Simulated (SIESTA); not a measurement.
## Cu: 7 runs along one coordinate

System: Cu (Fm-3m, 1 atom in the cell).
Method: Kohn-Sham DFT of a periodic cell, PBE, PseudoDojo 0.4 standard, converted to PSML, no spin polarisation (SIESTA 5.4.2).

The 7 runs differ only in the geometry, by an even scaling of the cell at fixed fractional positions. The structure derives from an entry of the Crystallography Open Database.

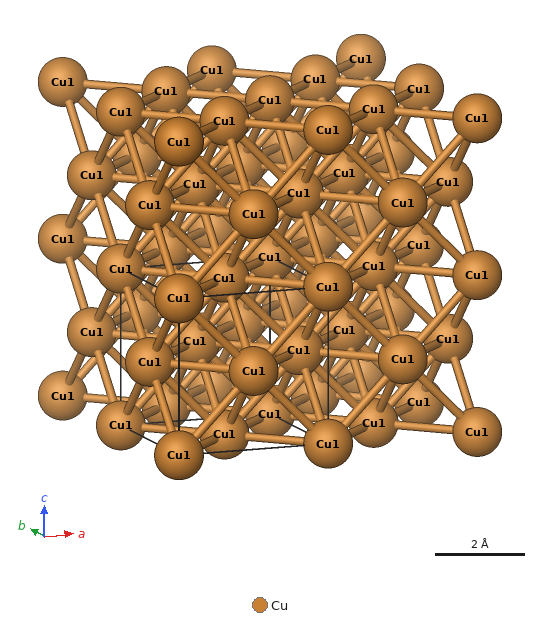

Figure 1. The structure of run 4 (ball-and-stick view of the cell 4 times as large as that of the calculation, set on its symmetry axes, repeated 2 × 2 × 2, seen slightly off an axis; atoms are numbered from 1 in the order of the input). An atom can appear more than once, as a periodic image.

### Input of run 4
```
SystemName                      Copper
SystemLabel                     Cu
NumberOfSpecies                 1
NumberOfAtoms                   1
%block ChemicalSpeciesLabel
  1  29 Cu
%endblock ChemicalSpeciesLabel

LatticeConstant                 1.0 Ang
%block LatticeVectors
     0.0000000000     1.8075000000     1.8075000000
     1.8075000000     0.0000000000     1.8075000000
     1.8075000000     1.8075000000     0.0000000000
%endblock LatticeVectors
AtomicCoordinatesFormat         Fractional
%block AtomicCoordinatesAndAtomicSpecies
     0.0000000000     0.0000000000     0.0000000000  1  Cu
%endblock AtomicCoordinatesAndAtomicSpecies

%block kgrid.MonkhorstPack
   13   0   0  0.0
    0  13   0  0.0
    0   0  13  0.0
%endblock kgrid.MonkhorstPack
XC.Functional                   GGA
XC.Authors                      PBE
PAO.BasisSize                   DZP
PAO.EnergyShift                 0.003 Ry
Mesh.Cutoff                     800 Ry
OccupationFunction              FD
ElectronicTemperature           0.05 eV
MaxSCFIterations                120
SCF.MustConverge                false
SCF.Mixer.Method                Pulay
SCF.Mixer.Weight                0.25
SCF.Mixer.History               8
SCF.DM.Tolerance                5.0e-05
SCF.H.Tolerance                 1.0e-03 eV
WriteForces                     true
Charge.Mulliken                 end
%block PAO.Basis
  Cu 5
  n=3 0 2
    2.369 0.000
  n=4 0 2
    7.268 0.000
  n=3 1 2
    2.657 0.000
  n=4 1 1
    7.268
  n=3 2 2
    4.927 0.000
%endblock PAO.Basis
```

Command:
```bash
siesta Cu.fdf > Cu.out 2>&1
```

Lattice vectors (Å) and fractional positions of run 4:
```
   0.000000    1.807500    1.807500
   1.807500    0.000000    1.807500
   1.807500    1.807500    0.000000
Cu  0.000000  0.000000  0.000000
```

Run 6 differs from it as follows:
```diff
-     0.0000000000     1.8075000000     1.8075000000
-     1.8075000000     0.0000000000     1.8075000000
-     1.8075000000     1.8075000000     0.0000000000
+     0.0000000000     1.8312856224     1.8312856224
+     1.8312856224     0.0000000000     1.8312856224
+     1.8312856224     1.8312856224     0.0000000000
```

### Results, with one run withheld

| run | volume per atom (Å³) | free energy per atom, from the lowest run given (meV) | pressure (GPa) |
| --- | --- | --- | --- |
| 1 | 11.102 | 28.95 | 12.16 |
| 2 | 11.338 | 13.77 | 8.37 |
| 3 | 11.574 | 4.25 | 4.60 |
| 4 | 11.810 | 0.00 | 1.13 |
| 5 | 12.047 | 0.50 | −1.60 |
| 6 | 12.283 | ? | ? |
| 7 | 12.519 | 12.22 | −6.32 |

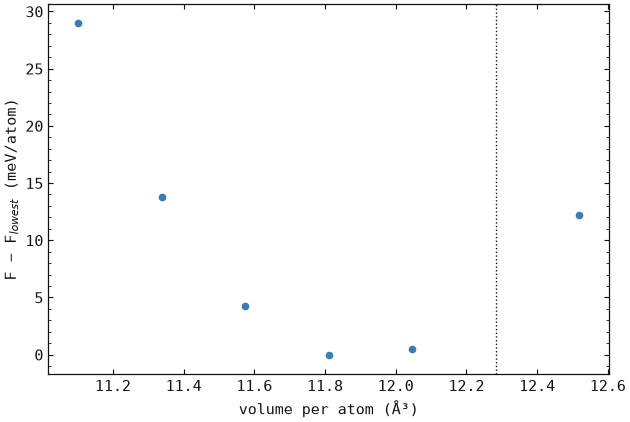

Figure 2. Free energy per atom of the runs given; the dotted line marks run 6.

Estimate the energy of run 6 from the others.

A cubic polynomial in V^(−2/3) (the Birch–Murnaghan form), fitted to the 6 runs given, misses them by at most 0.10 meV per atom. With x = V^(−2/3) − 0.19385 Å⁻², it reads F = 1.1862 + 1411.1 x + 3.412e+05 x² + 1.8077e+06 x³ (meV per atom). At run 6 it gives 4.63 meV per atom, and the run itself gives 4.50. The slope of the fit gives a pressure −dF/dV of −4.07 GPa there, and the run prints −3.89 GPa. The two needn't agree exactly: the fit is approximate, and the printed stress carries an error of its own. The fit has its minimum at 11.910 Å³ per atom, where V d²F/dV² gives 145 GPa: the bulk modulus at this level, since symmetry fixes the shape and the positions.

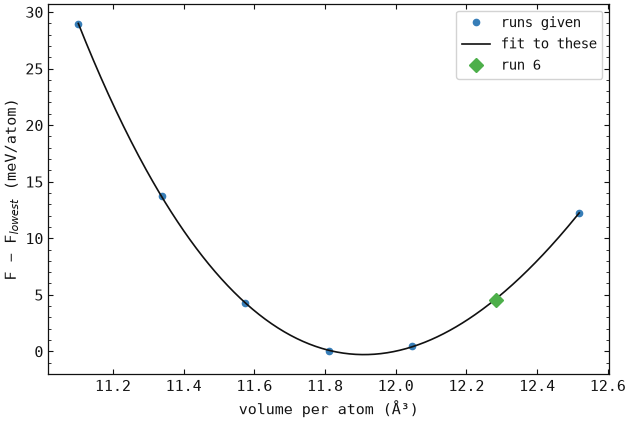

Figure 3. The fit and the withheld run.

### Some lines of the output (run 6)
```
[...]
outcell: Cell volume (Ang**3)        :     12.2828
stepf: Fermi-Dirac step function
siesta: Etot    =     -5152.088260
siesta: FreeEng =     -5152.092908
        iscf     Eharris(eV)        E_KS(eV)     FreeEng(eV)     dDmax    Ef(eV) dHmax(eV)
siesta: E_KS(eV) =            -5159.1830
siesta: E_KS - E_eggbox =     -5159.1830
siesta: Etot    =     -5159.183033
siesta: FreeEng =     -5159.185677
siesta:         Fermi =      -2.242178
siesta: Cell volume =         12.282825 Ang**3
    Orbital volume contribution        =           0.821649 eV
```

Notes: Points of doubt noted for this run: mulliken charges of long orbitals. With a small basis of atomic orbitals these values can differ much from converged plane-wave results.

Time and hardware: 7 timed runs behind this (PBE single point) took 19 to 21 s of wall time each (median 20 s), on one thread of Arm Neoverse V2. The hosts were shared with other jobs, which can slow a run.
